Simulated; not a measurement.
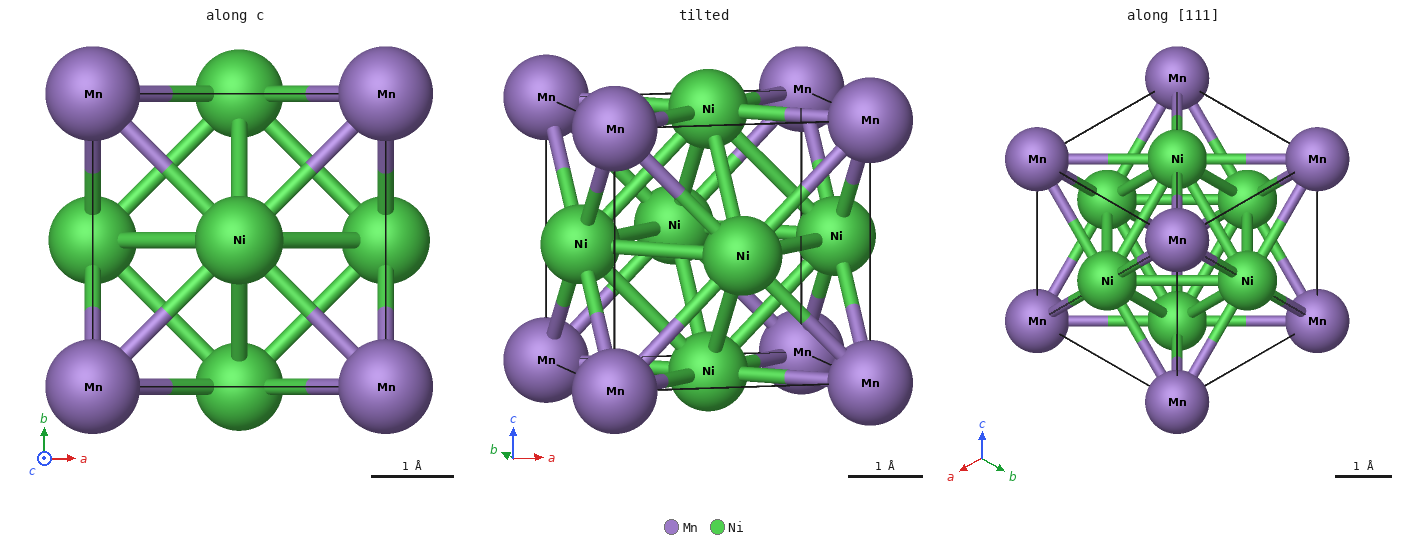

Ball-and-stick representation of a periodic structure, projected along the c axis, slightly off an axis and along [111]. The lines enclose the conventional unit cell; boundary atoms appear with their images.

Lattice: a = 3.59 Å, b = 3.59 Å, c = 3.59 Å, α = 90.00°, β = 90.00°, γ = 90.00°.

Q: Which compound is drawn?

A: MnNi$_{3}$. The cell holds 1 Mn, 3 Ni, counting shared atoms by their share.

Q: Which prototype does it follow?

A: Cu₃Au (L1₂) type.

Q: What kind of network do the bonds form?

A: The bonds build a three-dimensional framework.

Provenance: a structure as deposited in the Crystallography Open Database. Earlier steps of the study may have refined or changed the cell and positions. It went into a calculation with the program.

Run time: the run behind this (4 atoms in its input) took 22 s of wall time on 2 threads of Intel Xeon Platinum 8581C (Emerald Rapids), with a peak memory of 0.56 GiB. The host was shared, and the program was a development build.
